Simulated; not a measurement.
# Ru: geometry relaxation (part 1 of 2)

Ru (slab, 16 atoms in the cell), computed with DFT PBE+D3(BJ), scalar-relativistic, plane waves, PAW, no spin polarisation.

The structure derives from an entry of the Crystallography Open Database. The input holds or restrains some coordinates. It belongs to a series of runs on one base structure; here: clean slab, lower planes held.

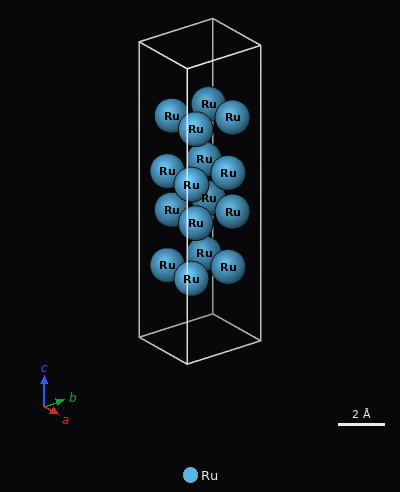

Fig. 1: The starting structure (spheres-only view of the cell of the calculation, with the vacuum cut short, seen slightly off an axis). An atom can appear more than once, as a periodic image.

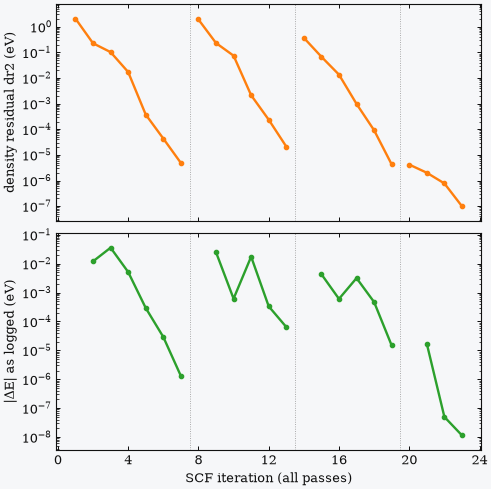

Fig. 2: Convergence of the self-consistent field: density residual dr2 and size of the energy change against the SCF iteration. The dotted lines part the SCF passes of the relaxation: geometry steps, rejected trials and re-solves on a re-selected basis. The passes take 7, 6, 6 and 4 iterations.

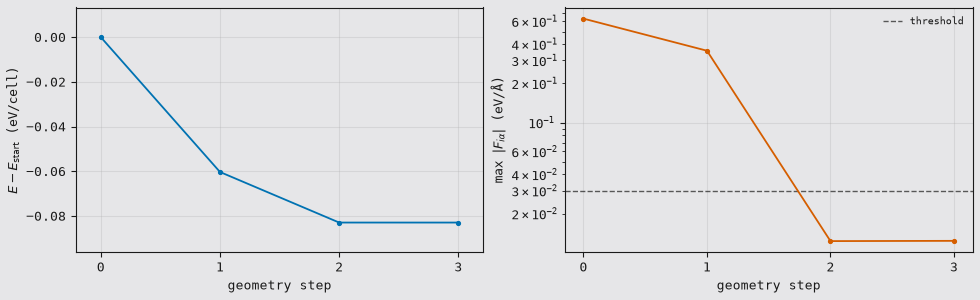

Fig. 3: Progress of the restrained relaxation, step by step (the first geometry is step 0 here and step 1 in the log).

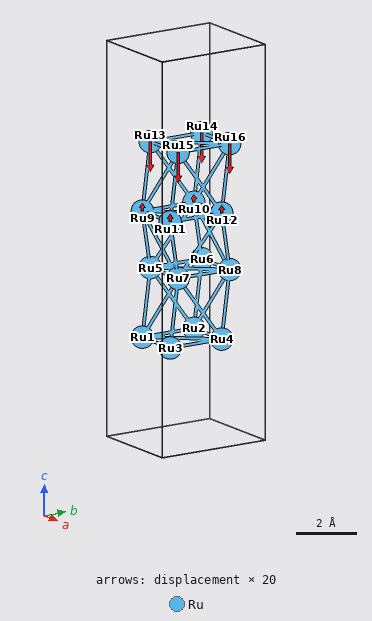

Fig. 4: The starting structure with the displacements as red arrows, magnified 20 times (ball-and-stick view of the cell of the calculation, with the vacuum cut short, seen slightly off an axis). The largest moves, 0.052 Å, are those of Ru13, Ru14, Ru15 and Ru16. The cell doesn't change. Among the contacts that change: Ru10–Ru13 2.641 → 2.588 Å, Ru5–Ru10 2.641 → 2.653 Å. Over 3 geometry steps the energy falls by 82.9 meV per cell of the calculation. Largest force component left free by the constraints: 0.63 eV/Å at the start, 0.012 eV/Å at the end. (Atoms are counted from 1 in the order of the input.)

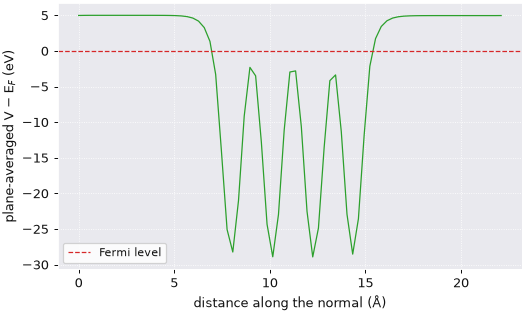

Fig. 5: Plane average of the electrostatic potential energy of an electron across the cell, from the Fermi level. The vacuum level lies 4.97 eV above the Fermi level on the upper side and 5.00 eV on the lower.

The input and output of the run follow.

**Input**
```yaml
crystal:
  lattice:
    - [5.3951895485, 0.0, 0.0]
    - [-2.6975947742, 4.6723712072, 0.0]
    - [0.0, 0.0, 22.3987269945]
  atoms:
    - { symbol: Ru, position: [0.3333333333, 0.1666666667, 0.3571631549] }
    - { symbol: Ru, position: [0.3333333333, 0.6666666667, 0.3571631549] }
    - { symbol: Ru, position: [0.8333333333, 0.1666666667, 0.3571631549] }
    - { symbol: Ru, position: [0.8333333333, 0.6666666667, 0.3571631549] }
    - { symbol: Ru, position: [0.1666666667, 0.3333333333, 0.4523877183] }
    - { symbol: Ru, position: [0.1666666667, 0.8333333333, 0.4523877183] }
    - { symbol: Ru, position: [0.6666666667, 0.3333333333, 0.4523877183] }
    - { symbol: Ru, position: [0.6666666667, 0.8333333333, 0.4523877183] }
    - { symbol: Ru, position: [0.3333333333, 0.1666666667, 0.5476122817] }
    - { symbol: Ru, position: [0.3333333333, 0.6666666667, 0.5476122817] }
    - { symbol: Ru, position: [0.8333333333, 0.1666666667, 0.5476122817] }
    - { symbol: Ru, position: [0.8333333333, 0.6666666667, 0.5476122817] }
    - { symbol: Ru, position: [0.1666666667, 0.3333333333, 0.6428368451] }
    - { symbol: Ru, position: [0.1666666667, 0.8333333333, 0.6428368451] }
    - { symbol: Ru, position: [0.6666666667, 0.3333333333, 0.6428368451] }
    - { symbol: Ru, position: [0.6666666667, 0.8333333333, 0.6428368451] }
basis:
  ecutwfc: 420
kpoints:
  mp_grid: { grid: [4, 4, 1] }
hamiltonian:
  xc: pbe
  dispersion: d3bj
scf:
  occupations: { method: gaussian, width: 0.1 }
output:
  forces: true
  eigenvalues: true
relax:
  adjacent_minimum: "off"
  f_tol: 0.03
  max_steps: 70
  constraints: [{ sites: [0, 1, 2, 3, 4, 5, 6, 7] }]
efield:
  axis: 3
  dipole_correction: true
  ramp_width: 0.04
```

Launched with:
```bash
dft run input.yaml --threads 8 --pin off --max-ram 20480MiB --backend cpu --events-out ev --progress --plain --runs-dir out
```

**The program's output**
```
Engine: dft, aarch64-unknown-linux-gnu
Pseudopotentials: kind: paw
Pseudopotential: Ru, paw, valence charge 16, recommended cutoff 420 eV (normal), Ru.paw
Functional definition: PBE
  parameter kappa = 0.804
  parameter beta = 0.06672455060314922
  exchange = pbe_x(kappa = kappa, mu = beta*pi^2/3)
  correlation = pbe_c(beta = beta)
Crystal: 16 atoms, lattice volume = 564.634 Å³
Basis set: ecut = 420 eV, 10977 PW (Γ), exchange–correlation on 80×80×300 points (8 copies of the dense FFT grid, shifted against one another)
Bands: 154, of which v1, the nominal top of the filled ones, is band 128 counted from 1 (127 counted from 0)
Symmetry: 24 space group operations
k-points: 4 of 16 (time reversal used)
Non-local potential: Ru, projectors of the file, l = 0: 3, l = 1: 2, l = 2: 2, l = 3: 1
PAW form: soft (Blöchl's): semilocal exchange-correlation on the pseudo side does not see the compensation charge
PAW one-centre angular grid: Ru, 590 points (default); XC on 64 Gauss nodes
Initial density: superposition of atomic densities (neutral atoms: chi_scale 0, normalization atom), corrected by the library's trained network
Initial wavefunctions: pseudopotential atomic-orbital guess
Functional: x = pbe(κ = 0.804, μ = 0.2195149727645171), c = pbe(β = 0.06672455060314922)
SCF iter   1: F=—  HF=-94057.989927 eV  |F-HF|=—  |Δ(HF+E_count)|=         —  Δρ=1.04e-2  dr2=2.07e0  ethr=1.77e-3  p=0.000 e·Å  D=2.16e-13 V/Å  ΔV_dip=-0.00 eV  dr2_dipole=6.63e-6  V_vac-E_F(+/−)=4.72/4.72 eV  ⟨swp⟩=7.2  Hψ=2477  notcnv=0
efield: sawtooth ramp at fractional position 0.9800 (placed from the atoms, in the widest stretch of the axis that holds none; the zero of the levels goes with the place), width 0.0400; the density the first Hamiltonian is built on has a dipole p = 0.000 e·Å; the dipole correction subtracts the counter field D = 2.16e-13 V/Å, which shifts the + side's vacuum level by -0.00 eV against the − side's; the planar-averaged density in the ramp window peaks in size at 1.1e-5 e/Å³
preconditioner: auto → LDOS  [metal: Δε(μ)=0.025 eV  Ē_g=4.331 eV  σ=0.100 eV  W_gap=0.14  n_scr=124 (ndim 8)  ℏωp=17.7 eV  f_vac=0.553  D(μ)=29.26/eV (n_scr^D=290)  β→1.0]
SCF iter   2: F=—  HF=-94057.977951 eV  |F-HF|=—  |Δ(HF+E_count)|=   1.20e-2  Δρ=6.71e-3  dr2=2.26e-1  ethr=8.09e-4  p=-0.000 e·Å  D=-2.85e-6 V/Å  ΔV_dip=0.00 eV  dr2_dipole=4.09e-6  V_vac-E_F(+/−)=4.87/4.87 eV  ⟨swp⟩=2.0  Hψ=729  notcnv=0  defer=17
SCF iter   3: F=—  HF=-94057.942392 eV  |F-HF|=—  |Δ(HF+E_count)|=   3.56e-2  Δρ=2.81e-3  dr2=1.02e-1  ethr=8.84e-5  p=-0.000 e·Å  D=-2.31e-6 V/Å  ΔV_dip=0.00 eV  dr2_dipole=1.07e-6  V_vac-E_F(+/−)=4.95/4.95 eV  ⟨swp⟩=2.8  Hψ=784  notcnv=0  defer=17
SCF iter   4: F=—  HF=-94057.937250 eV  |F-HF|=—  |Δ(HF+E_count)|=   5.14e-3  Δρ=9.29e-4  dr2=1.71e-2  ethr=4.00e-5  p=-0.000 e·Å  D=-2.50e-6 V/Å  ΔV_dip=0.00 eV  dr2_dipole=2.40e-7  V_vac-E_F(+/−)=4.98/4.98 eV  ⟨swp⟩=1.8  Hψ=583  notcnv=0  defer=17
SCF iter   5: F=—  HF=-94057.936958 eV  |F-HF|=—  |Δ(HF+E_count)|=   2.92e-4  Δρ=1.25e-4  dr2=3.73e-4  ethr=6.68e-6  p=-0.000 e·Å  D=-1.72e-6 V/Å  ΔV_dip=0.00 eV  dr2_dipole=3.24e-8  V_vac-E_F(+/−)=5.02/5.02 eV  ⟨swp⟩=2.0  Hψ=860  notcnv=0  defer=9
SCF iter   6: F=—  HF=-94057.936987 eV  |F-HF|=—  |Δ(HF+E_count)|=   2.90e-5  Δρ=5.39e-5  dr2=4.34e-5  ethr=1.46e-7  p=-0.000 e·Å  D=-6.92e-7 V/Å  ΔV_dip=0.00 eV  dr2_dipole=1.81e-9  V_vac-E_F(+/−)=5.03/5.03 eV  ⟨swp⟩=2.0  Hψ=760  notcnv=0  defer=9
SCF iter   7: F=-94057.936984 eV  HF=-94057.936986 eV  |F-HF|=1.94e-6  |Δ(HF+E_count)|=   1.30e-6  Δρ=2.12e-5  dr2=4.85e-6  ethr=8.79e-9  p=-0.000 e·Å  D=-3.91e-7 V/Å  ΔV_dip=0.00 eV  dr2_dipole=7.74e-11  V_vac-E_F(+/−)=5.04/5.04 eV  ⟨swp⟩=11.8  Hψ=2849  notcnv=0
SCF 1 converged in 7 iterations: F = -94057.936984 eV  dr2 = 4.85e-6
  greatest PAW one-centre occupation: 0.998 electrons in one spin orbital (limit 2), on the Ru atom at site 15 (counted from 0), in its partial waves of l = 0
relax step   1: F+E_penalty+E_count = -94057.93698376 eV  Δ(F+E_penalty+E_count) = +0.000e0 eV  max|allowed force component| = 6.291e-1 eV/Å  Δτ_max = 0.0000 Å  (7 SCF iters, dr2 threshold 2.25e-5 eV, accepted)
Initial density: handed on by an earlier stage of this run
Initial wavefunctions: those handed on with the density
iter 1 solved again at ethr=8.32e-4 eV; its pass at ethr=3.10e-3 eV (dr2=2.13e0 eV) is discarded
SCF iter   1: F=—  HF=-94058.038612 eV  |F-HF|=—  |Δ(HF+E_count)|=         —  Δρ=6.61e-3  dr2=1.91e0  ethr=8.32e-4  p=-0.000 e·Å  D=-6.60e-7 V/Å  ΔV_dip=0.00 eV  dr2_dipole=7.79e-1  V_vac-E_F(+/−)=5.01/5.01 eV  ⟨swp⟩=1.0  Hψ=1705  notcnv=0  defer=50
efield: sawtooth ramp at fractional position 0.9800 (handed on by an earlier solve), width 0.0400; the density the first Hamiltonian is built on has a dipole p = -0.000 e·Å; the dipole correction subtracts the counter field D = -6.60e-7 V/Å, which shifts the + side's vacuum level by +0.00 eV against the − side's; the planar-averaged density in the ramp window peaks in size at 1.8e-6 e/Å³
preconditioner: auto → LDOS  [metal: Δε(μ)=0.093 eV  Ē_g=4.421 eV  σ=0.100 eV  W_gap=0.44  n_scr=124 (ndim 8)  ℏωp=17.7 eV  f_vac=0.557  D(μ)=28.89/eV (n_scr^D=278)  β→1.0]
SCF iter   2: F=—  HF=-94058.013668 eV  |F-HF|=—  |Δ(HF+E_count)|=   2.49e-2  Δρ=2.16e-3  dr2=2.31e-1  ethr=7.44e-4  p=0.003 e·Å  D=1.00e-3 V/Å  ΔV_dip=-0.02 eV  dr2_dipole=8.54e-2  V_vac-E_F(+/−)=4.97/4.99 eV  ⟨swp⟩=1.8  Hψ=570  notcnv=0  defer=50
SCF iter   3: F=—  HF=-94058.014281 eV  |F-HF|=—  |Δ(HF+E_count)|=   6.13e-4  Δρ=2.56e-3  dr2=7.40e-2  ethr=9.03e-5  p=0.006 e·Å  D=1.78e-3 V/Å  ΔV_dip=-0.04 eV  dr2_dipole=1.74e-3  V_vac-E_F(+/−)=4.96/5.00 eV  ⟨swp⟩=3.2  Hψ=1159  notcnv=0  defer=50
SCF iter   4: F=—  HF=-94057.996916 eV  |F-HF|=—  |Δ(HF+E_count)|=   1.74e-2  Δρ=4.51e-4  dr2=2.12e-3  ethr=2.89e-5  p=0.006 e·Å  D=2.06e-3 V/Å  ΔV_dip=-0.05 eV  dr2_dipole=2.29e-4  V_vac-E_F(+/−)=4.95/4.99 eV  ⟨swp⟩=2.8  Hψ=987  notcnv=0  defer=50
SCF iter   5: F=—  HF=-94057.997249 eV  |F-HF|=—  |Δ(HF+E_count)|=   3.33e-4  Δρ=1.28e-4  dr2=2.36e-4  ethr=8.30e-7  p=0.007 e·Å  D=2.22e-3 V/Å  ΔV_dip=-0.05 eV  dr2_dipole=7.23e-5  V_vac-E_F(+/−)=4.95/5.00 eV  ⟨swp⟩=2.8  Hψ=1119  notcnv=0  defer=50
SCF iter   6: F=-94057.997303 eV  HF=-94057.997313 eV  |F-HF|=9.84e-6  |Δ(HF+E_count)|=   6.41e-5  Δρ=3.59e-5  dr2=2.11e-5  ethr=9.66e-9  p=0.008 e·Å  D=2.45e-3 V/Å  ΔV_dip=-0.05 eV  dr2_dipole=1.47e-6  V_vac-E_F(+/−)=4.94/4.99 eV  ⟨swp⟩=12.5  Hψ=3273  notcnv=0
SCF 2 converged in 6 iterations: F = -94057.997303 eV  dr2 = 2.11e-5
relax step   2: F+E_penalty+E_count = -94057.99730285 eV  Δ(F+E_penalty+E_count) = -6.032e-2 eV  max|allowed force component| = 3.565e-1 eV/Å  Δτ_max = 0.0893 Å  (6 SCF iters, dr2 threshold 2.47e-5 eV, accepted)
SCF iter   1: F=—  HF=-94058.026295 eV  |F-HF|=—  |Δ(HF+E_count)|=         —  Δρ=2.96e-3  dr2=3.68e-1  ethr=1.34e-3  p=0.008 e·Å  D=2.45e-3 V/Å  ΔV_dip=-0.05 eV  dr2_dipole=1.37e-1  V_vac-E_F(+/−)=4.95/5.00 eV  ⟨swp⟩=2.2  Hψ=809  notcnv=0  defer=41
efield: sawtooth ramp at fractional position 0.9800 (handed on by an earlier solve), width 0.0400; the density the first Hamiltonian is built on has a dipole p = 0.008 e·Å; the dipole correction subtracts the counter field D = 2.45e-3 V/Å, which shifts the + side's vacuum level by -0.05 eV against the − side's; the planar-averaged density in the ramp window peaks in size at 1.7e-6 e/Å³
preconditioner: auto → LDOS  [metal: Δε(μ)=0.041 eV  Ē_g=4.380 eV  σ=0.100 eV  W_gap=0.23  n_scr=124 (ndim 8)  ℏωp=17.7 eV  f_vac=0.553  D(μ)=31.05/eV (n_scr^D=304)  β→1.0]
SCF iter   2: F=—  HF=-94058.022000 eV  |F-HF|=—  |Δ(HF+E_count)|=   4.30e-3  Δρ=8.83e-4  dr2=6.72e-2  ethr=1.44e-4  p=0.009 e·Å  D=2.74e-3 V/Å  ΔV_dip=-0.06 eV  dr2_dipole=2.79e-2  V_vac-E_F(+/−)=4.95/5.01 eV  ⟨swp⟩=1.0  Hψ=712  notcnv=0  defer=47
SCF iter   3: F=—  HF=-94058.022603 eV  |F-HF|=—  |Δ(HF+E_count)|=   6.03e-4  Δρ=1.19e-3  dr2=1.35e-2  ethr=2.63e-5  p=0.007 e·Å  D=2.16e-3 V/Å  ΔV_dip=-0.05 eV  dr2_dipole=1.00e-4  V_vac-E_F(+/−)=4.96/5.01 eV  ⟨swp⟩=2.0  Hψ=802  notcnv=0  defer=47
SCF iter   4: F=—  HF=-94058.019445 eV  |F-HF|=—  |Δ(HF+E_count)|=   3.16e-3  Δρ=2.47e-4  dr2=9.72e-4  ethr=5.29e-6  p=0.007 e·Å  D=2.14e-3 V/Å  ΔV_dip=-0.05 eV  dr2_dipole=1.72e-4  V_vac-E_F(+/−)=4.96/5.01 eV  ⟨swp⟩=2.8  Hψ=1035  notcnv=0  defer=47
SCF iter   5: F=—  HF=-94058.019912 eV  |F-HF|=—  |Δ(HF+E_count)|=   4.67e-4  Δρ=6.35e-5  dr2=9.10e-5  ethr=3.80e-7  p=0.006 e·Å  D=2.06e-3 V/Å  ΔV_dip=-0.05 eV  dr2_dipole=3.92e-5  V_vac-E_F(+/−)=4.96/5.01 eV  ⟨swp⟩=2.8  Hψ=960  notcnv=0  defer=47
SCF iter   6: F=-94058.019925 eV  HF=-94058.019927 eV  |F-HF|=1.74e-6  |Δ(HF+E_count)|=   1.47e-5  Δρ=1.82e-5  dr2=4.24e-6  ethr=3.10e-9  p=0.006 e·Å  D=1.96e-3 V/Å  ΔV_dip=-0.04 eV  dr2_dipole=1.02e-6  V_vac-E_F(+/−)=4.96/5.01 eV  ⟨swp⟩=11.8  Hψ=3255  notcnv=0
SCF 3 converged in 6 iterations: F = -94058.019925 eV  dr2 = 4.24e-6
relax step   3: F+E_penalty+E_count = -94058.01992508 eV  Δ(F+E_penalty+E_count) = -2.262e-2 eV  max|allowed force component| = 1.229e-2 eV/Å  Δτ_max = 0.0373 Å  (6 SCF iters, dr2 threshold 7.94e-6 eV, accepted)
iter 1 solved again at ethr=1.63e-9 eV; its pass at ethr=3.10e-3 eV (dr2=4.18e-6 eV) is discarded
SCF iter   1: F=—  HF=-94058.019946 eV  |F-HF|=—  |Δ(HF+E_count)|=         —  Δρ=1.83e-5  dr2=4.18e-6  ethr=1.63e-9  p=0.006 e·Å  D=1.96e-3 V/Å  ΔV_dip=-0.04 eV  dr2_dipole=8.78e-7  V_vac-E_F(+/−)=4.96/5.01 eV  ⟨swp⟩=1.0  Hψ=1456  notcnv=0
efield: sawtooth ramp at fractional position 0.9800 (handed on by an earlier solve), width 0.0400; the density the first Hamiltonian is built on has a dipole p = 0.006 e·Å; the dipole correction subtracts the counter field D = 1.96e-3 V/Å, which shifts the + side's vacuum level by -0.04 eV against the − side's; the planar-averaged density in the ramp window peaks in size at 1.5e-6 e/Å³
preconditioner: auto → LDOS  [metal: Δε(μ)=0.041 eV  Ē_g=4.380 eV  σ=0.100 eV  W_gap=0.23  n_scr=124 (ndim 8)  ℏωp=17.7 eV  f_vac=0.553  D(μ)=31.06/eV (n_scr^D=304)  β→1.0]
SCF iter   2: F=—  HF=-94058.019929 eV  |F-HF|=—  |Δ(HF+E_count)|=   1.68e-5  Δρ=1.08e-5  dr2=2.01e-6  ethr=1.63e-9  p=0.006 e·Å  D=1.89e-3 V/Å  ΔV_dip=-0.04 eV  dr2_dipole=4.78e-7  V_vac-E_F(+/−)=4.96/5.01 eV  ⟨swp⟩=2.0  Hψ=816  notcnv=0
SCF iter   3: F=—  HF=-94058.019929 eV  |F-HF|=—  |Δ(HF+E_count)|=   4.96e-8  Δρ=6.41e-6  dr2=7.71e-7  ethr=7.84e-10  p=0.006 e·Å  D=1.87e-3 V/Å  ΔV_dip=-0.04 eV  dr2_dipole=2.91e-7  V_vac-E_F(+/−)=4.96/5.01 eV  ⟨swp⟩=2.5  Hψ=893  notcnv=0
SCF iter   4: F=-94058.019929 eV  HF=-94058.019929 eV  |F-HF|=7.07e-8  |Δ(HF+E_count)|=   1.14e-8  Δρ=2.60e-6  dr2=9.92e-8  ethr=3.91e-11  p=0.006 e·Å  D=1.84e-3 V/Å  ΔV_dip=-0.04 eV  dr2_dipole=6.02e-8  V_vac-E_F(+/−)=4.96/5.01 eV  ⟨swp⟩=5.8  Hψ=2830  notcnv=0
SCF 4 converged in 4 iterations: F = -94058.019929 eV  dr2 = 9.92e-8
relax step   4: F+E_penalty+E_count = -94058.01992887 eV  Δ(F+E_penalty+E_count) = -3.789e-6 eV  max|allowed force component| = 1.235e-2 eV/Å  Δτ_max = 0.0000 Å  (4 SCF iters, accepted)
SCF converged after 4 iterations
Free energy (F): -94058.019929 eV
Harris-Foulkes:  -94058.019929 eV  (|F-HF|=7.07e-8)
Internal energy: -94057.864619 eV  (E = F + TS)
E sigma→0 (E₀):  -94057.942274 eV
Entropy (-TS):   -0.155310 eV (-9.707 meV/atom)
Fermi energy:    6.061258 eV
Dipole field:    D = 0.001647 V/Å  (p = 0.005139 e·Å, saw-weighted, corrected)
Work function:   Φ+ = 4.9666 eV   Φ− = 5.0035 eV
Levels:          The Fermi level and band energies are counted from a zero that moves with the ramp; work functions are not
--- Per-component energies (eV) ---
  E_band       = -5284.764919
  E_kinetic    = 8220.300564
  E_local      = -367625.314375  (includes V_loc(G=0)·N_el)
  E_nonlocal   = 5498.020031
  E_hartree    = 177993.999769
  E_xc         = -3038.665856
  E_vxc        = -3813.467436  (∫ρ·V_xc dr)
  E_paw        = -55375.168439  (= ΣΔE_a)
  E_vpaw       = -3552.364379  (= ΣTr[D̂ρ^β])
  E_aug_tail   = -0.003093  (compensation charges beyond the density's cutoff)
  E_efield     = 0.000004  (sawtooth field / dipole correction)
  E_vefield    = 0.003993  (∫n·V_field dr)
  E_ewald      = 140276.347132
  E_disp       = -7.380356  (pairwise vdW)
  E_smearing   = -0.155310  (= −TS)
  E_closure    = -0.000000  (closes the sum)
  Σ components = -94058.019929   (vs F -94058.019929, Δ=0.00e0)
```

Cost: a run of the PBE+D3(BJ) relaxation behind this (16 atoms in its input) took 2.1 min of wall time on 8 threads of Intel Xeon at 2.5 GHz (Skylake/Cascade Lake), with a peak memory of 1.6 GiB. The host was shared with other jobs. The program was a development build.
